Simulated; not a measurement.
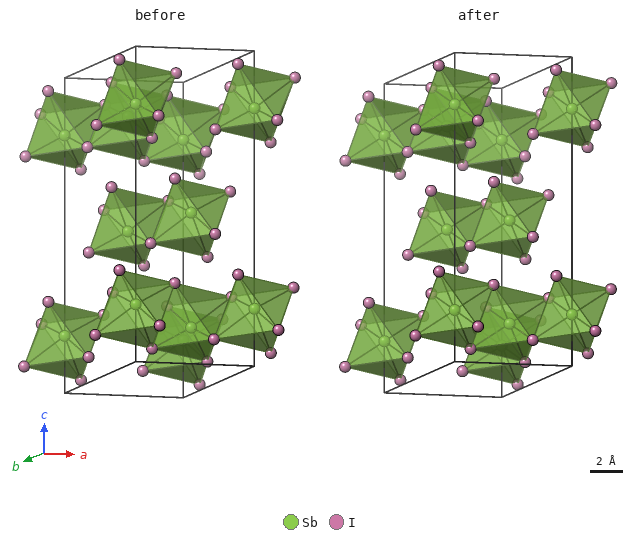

The structure of solid SbI$_{3}$ (set up in R-3) before (left) and after (right) a relaxation, at one scale.

Style: polyhedral. Shown: the conventional cell (3 times the calculation's cell), from a free direction. Lengths and directions refer to the drawn axes.

Computed with an electronic-structure code, DFT PBE+D3(BJ), scalar-relativistic, plane waves, PAW. Set-up: plane-wave cutoff 420 eV; k-point mesh 6 × 6 × 6; occupations gaussian; smearing width 0.02 eV; no spin polarisation; cell and atoms relaxed; force threshold 0.005 eV/Å; at most 80 steps.

### Describe what moved and what it gained.

Over 8 accepted moves (10 points after the start) the energy falls by 18.3 meV per atom. The largest force component goes from 0.37 to 0.002 eV/Å. Pressure: −0.23 GPa at the start and 0.00 GPa at the end. The line search rejected the trial step at point 6 of the run, counted from 0. The SCF was repeated once at an unchanged geometry on a basis and grid sized afresh for the cell, which shifted the energy by 0.2 meV per atom at most. The largest moves relative to the cell, 0.30 Å, are those of Sb atoms. Largest moves by element: Sb 0.30 Å, I 0.05 Å. Cell: a = b 7.480 → 7.392 Å (−1.2 %), c 20.900 → 20.483 Å (−2.0 %). Volume −4.3 %. Among the contacts that change: I–Sb 3.315 → 3.050 Å, I–Sb 2.867 → 3.019 Å. Among the angles between lasting bonds that change: I–Sb–I 171.3° → 179.8°, I–Sb–I 95.7° → 89.2°, I–Sb–I 83.4° → 89.2°. The space group stays R-3 (No. 148).

The PBE+D3(BJ) cell relaxation behind this (8 atoms in its input) took 3.4 min of wall time on 4 threads of Arm Neoverse V1, with a peak memory of 1.4 GiB. The command was `dft run input.yaml --threads 4 --pin off --max-ram 9216MiB --backend cpu --events-out ev --progress --plain --runs-dir out`. The host was shared with other jobs. The program was a development build.
